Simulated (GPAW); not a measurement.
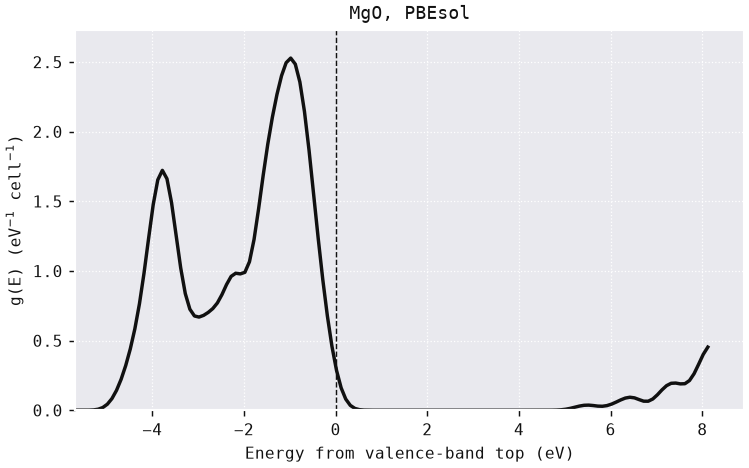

Density of states. Energies are counted from the top of the valence band. The DOS curve is built from the levels of the k mesh with Gaussians 0.55 eV wide, which also blur the band edges; ripples of that width can come from the mesh.

Input of the run:

```python
from ase import Atoms
from ase.dft.bandgap import bandgap
from ase.io import write
from ase.units import GPa
from gpaw import GPAW, PW, setup_paths

setup_paths.insert(0, '.')

atoms = Atoms(['Mg', 'O'],
              cell=[[0.0, 2.0970013927, 2.0760313788],
                    [2.0970013927, 0.0, 2.0760313788],
                    [2.0970013927, 2.0970013927, 0.0]],
              scaled_positions=[[0.0, 0.0, 0.0],
                                [0.5, 0.5, 0.5]],
              pbc=True)

calc = GPAW(mode=PW(800),
            xc='PBEsol',
            kpts={'size': (11, 11, 11), 'gamma': True},
            occupations={'name': 'fermi-dirac', 'width': 0.05},
            nbands=16,
            convergence={'density': 1e-05, 'energy': 1e-05},
            maxiter=150,
            txt='gpaw.txt')
atoms.calc = calc
energy = atoms.get_potential_energy()
forces = atoms.get_forces()
stress = atoms.get_stress()
calc.write('gs.gpw')
write('result.traj', atoms)
print(f'Energy: {energy:.6f} eV')
print('Forces (eV/A):')
print(forces.round(4))
print('Stress (GPa):', (stress / GPa).round(3))
print('Fermi level:', round(calc.get_fermi_level(), 4), 'eV')
print(f'Gap: {bandgap(calc)[0]:.4f} eV, direct: {bandgap(calc, direct=True)[0]:.4f} eV')

path = atoms.cell.bandpath('GXYSGZS1NPY1Z,XP', npoints=60, eps=1e-4)
bs_calc = calc.fixed_density(kpts=path, symmetry='off', nbands=24,
                             convergence={'bands': 'CBM+6.0', 'eigenstates': 1e-6}, txt='bands.txt')
bs = bs_calc.band_structure()
bs.write('bs.json')
print(f'Gap on the path: {bandgap(bs_calc)[0]:.4f} eV')
```

System: MgO, space group I4/mmm, 2 atoms in the primitive cell.

GPAW 26.7.0; PBEsol, PAW data sets generated in the run's folder for this functional, no spin polarisation, no spin-orbit coupling, 11×11×11 k mesh, 800 eV cutoff, Fermi-Dirac smearing of 0.05 eV.

> Metal or insulator, going by the density of states?

There is a gap; over the k points computed it is 4.87 eV (direct to within 0.02 eV).

> Where is the tallest peak of the filled states in the window?

Within the window shown, the tallest peak of the filled states lies 1.0 eV under the valence-band top, at about 2.5 states per eV and cell.

The cell is under a strain of −1 % (uniaxial z). LDA, GGA and most meta-GGA functionals understate gaps. The cell is at 5 GPa in this functional. The usual form of MgO is rocksalt.

Time and hardware: the PBEsol band structure behind this (2 atoms in its input) took 36 s of wall time on one thread of Arm Neoverse V2. The host was shared with other jobs, which can slow a run.
